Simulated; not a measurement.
System: GaP, space group F-43m (No. 216).

Structure:
```xyz
2
Lattice="0.0000 2.7252 2.7252 2.7252 0.0000 2.7252 2.7252 2.7252 0.0000" Properties=species:S:1:pos:R:3 pbc="T T T"
Ga    0.0000    0.0000    0.0000
P     4.0879    4.0879    4.0879
```

Computed with an electronic-structure code: biaxial strain in the xy plane and strain along z of a crystal, fractional coordinates fixed, by plane-wave density functional theory with PAW datasets, free energies less that of the undisturbed cell, pressure positive in compression. Level: r2SCAN, no spin polarisation.

```tsv
setting	value
wave cutoff	500 eV
k mesh	8×8×8
occupations	Gaussian
smearing width	0.05 eV
k shift	(0, 0, 0) (mesh steps)
start	relaxed
```

What does the calculation give for the map of the energy change and pressure over strain zz and strain xx = yy? The grid: strain zz −0.05, −0.025, 0, 0.025, 0.05 ; strain xx = yy −0.05, −0.025, 0, 0.025, 0.05.

At the origin the energy is lower than all eight neighbouring grid points, so a minimum lies at or close to the given structure. The energy change is least, 0 meV/atom, at strain zz of 0 and strain xx = yy of 0, and largest, 149 meV/atom, at strain zz of −0.05 and strain xx = yy of −0.05. Near the origin the softest direction lies along strain zz, turned by about 21° so that strain xx = yy takes the opposite sign; the curvature across the valley is 4.8 times that along it. The pressure is least, −9.24 GPa, at strain zz of 0.05 and strain xx = yy of 0.05, and largest, 18.92 GPa, at strain zz of −0.05 and strain xx = yy of −0.05.

Energy change (meV/atom); rows strain xx = yy, columns strain zz:
```tsv
	-0.05	-0.025	0	0.025	0.05
-0.05	149	103	73	57	54
-0.025	65	34	17	13	21
0	24	6	0	5	21
0.025	18	11	15	28	51
0.05	43	45	57	77	105
```

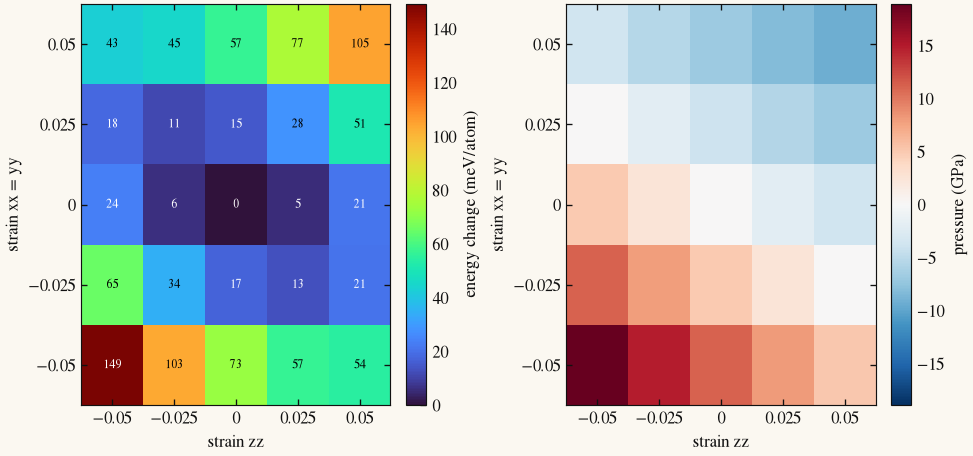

Timing: 25 of the runs behind this (r2SCAN single point; inputs of 2 atoms) took 2.5 to 5.9 s of wall time each (median 4.2 s), on 2 threads of Arm Neoverse V1. Launch command: `dft run input.yaml --threads 2 --pin off --max-ram 5120MiB --backend cpu --events-out ev --progress --plain --runs-dir out`. The hosts were shared with other jobs. The program was a development build.
